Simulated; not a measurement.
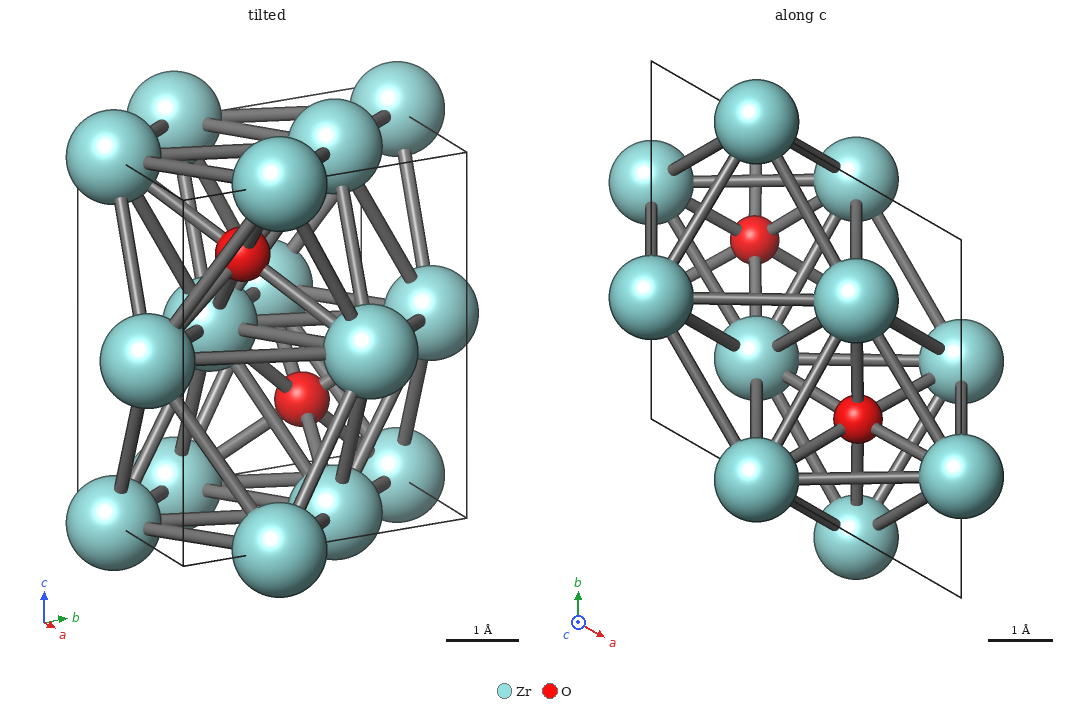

View slightly off an axis and along the c axis, drawn as a ball-and-stick model. The conventional unit cell is outlined; an atom on or near a face, edge or corner is repeated at each equivalent position. Cell: a = 5.65 Å, b = 5.65 Å, c = 5.22 Å, α = 90.00°, β = 90.00°, γ = 120.00°.

The cell started as a structure as deposited in the Crystallography Open Database. Earlier steps of the study may have refined or changed the cell and positions. The program was used for an electronic-structure calculation on it.

> Give a description of the structure.

Chemical formula Zr₃O. Space group P6_322 (No. 182), lattice primitive hexagonal. One cell contains 6 Zr, 2 O, 8 atoms in all. Neighbours within bonding distance: Zr 14 and O 6.

Method: DFT PBE, scalar-relativistic, plane waves, PAW; a kinetic-energy cutoff of 420 eV, a 12×12×8 k-point grid, Gaussian smearing of 0.1 eV, no spin polarisation.

> Predict the gap.

A metal: bands cross the Fermi level.

> What are the atomic charges by Bader's partition?

Zr +0.49 e; O -1.46 e.

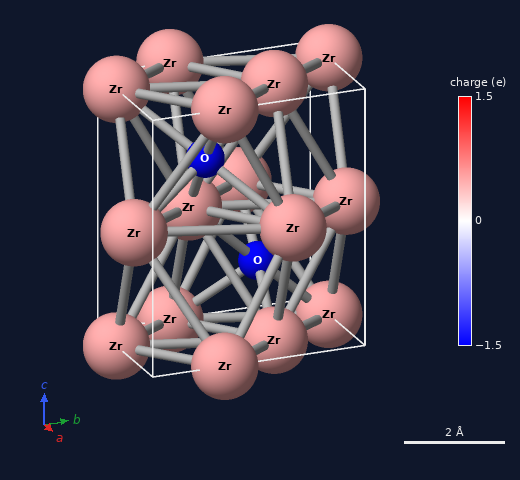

The atoms coloured by those charges. The run's cell of 8 atoms is drawn.

> Has the structure come to rest?

Yes. All forces vanish to within 0.01 eV/Å. The pressure is 0.0 GPa, close to zero.

The PBE single point behind this (8 atoms in its input) took 5.6 min (wall time) on one thread of Arm Neoverse V2, with a peak memory of 1.1 GiB. Command: `dft run input.yaml --threads 1 --pin off --max-ram 2560MiB --backend cpu --events-out ev --progress --plain --runs-dir out`. The host was shared, and the program was a development build.
